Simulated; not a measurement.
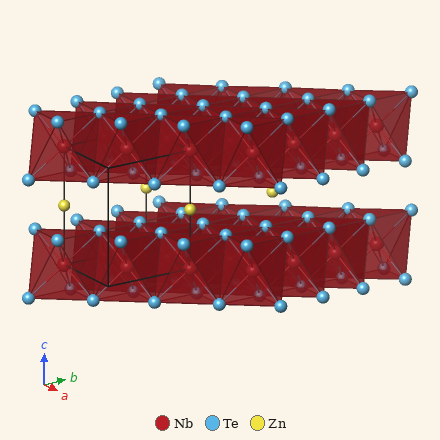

Polyhedra are drawn about Nb (bonds: Nb–Te below 3.2 Å); other atoms are plain spheres.

Nb₄ZnTe₈ (space group P-3m1, No. 164): the geometry relaxed with DFT PBE+D3(BJ), scalar-relativistic, plane waves, PAW.

Q: What figure surrounds each Nb atom, and what does it share with the other drawn polyhedra?

A: Nb(1a): NbTe6 octahedron, sharing edges with six neighbours; Nb(3e): NbTe6 octahedron, sharing edges with six neighbours.

Q: What is the connectivity of the polyhedra: isolated, groups, chains, layers or framework?

A: They form layers of edge-sharing octahedra parallel to (001). Their corner atoms also have Zn as close neighbours (those links are not drawn).

Timing: a run of the PBE+D3(BJ) cell relaxation behind this (13 atoms in its input) took 3.3 min on 2 threads of Arm Neoverse V2, with a peak memory of 1.3 GiB. The host was shared with other jobs. The program was a development build.
